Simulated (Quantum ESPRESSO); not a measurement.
```
Zn O
1.0
     4.33888    0.00000    0.00000
     0.00000    4.33888    0.00000
     0.00000    0.00000    4.33888
Zn O
4 4
Direct
  0.00000 0.00000 0.00000
  0.50000 0.50000 0.00000
  0.50000 0.00000 0.50000
  0.00000 0.50000 0.50000
  0.50000 0.00000 0.00000
  0.00000 0.50000 0.00000
  0.00000 0.00000 0.50000
  0.50000 0.50000 0.50000
```

Space group Fm-3m; a structure from a database of computed crystals, not necessarily the ambient phase.

Computed with Kohn-Sham DFT of a periodic cell, GauPBE, SPMS 1.0 PBE (Quantum ESPRESSO).

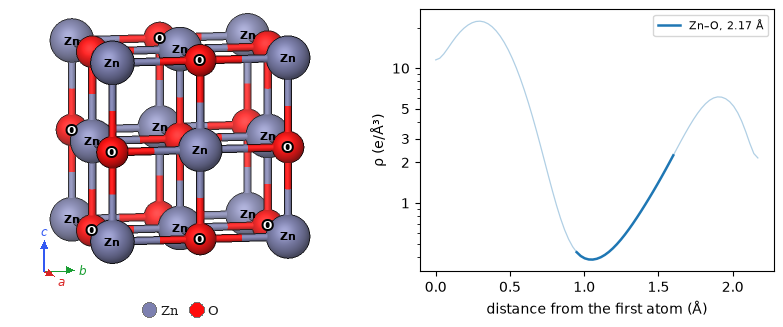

ZnO. Valence pseudo-density along straight lines between neighbouring atoms. Thin, pale parts lie inside the atomic spheres. The structure is drawn too.

In a pseudopotential calculation such maps are meaningful between the atoms, not at the nuclei.

What can be read from the curves?

Zn–O (2.17 Å): ρ at the midpoint is about 0.39 e/Å³.

Time and hardware: the GauPBE single point behind this (2 atoms in its input) took 5.1 min (wall time) on one thread of Arm Neoverse V2. The host was shared with other jobs, which can slow a run. Quantum ESPRESSO was version 7.5.
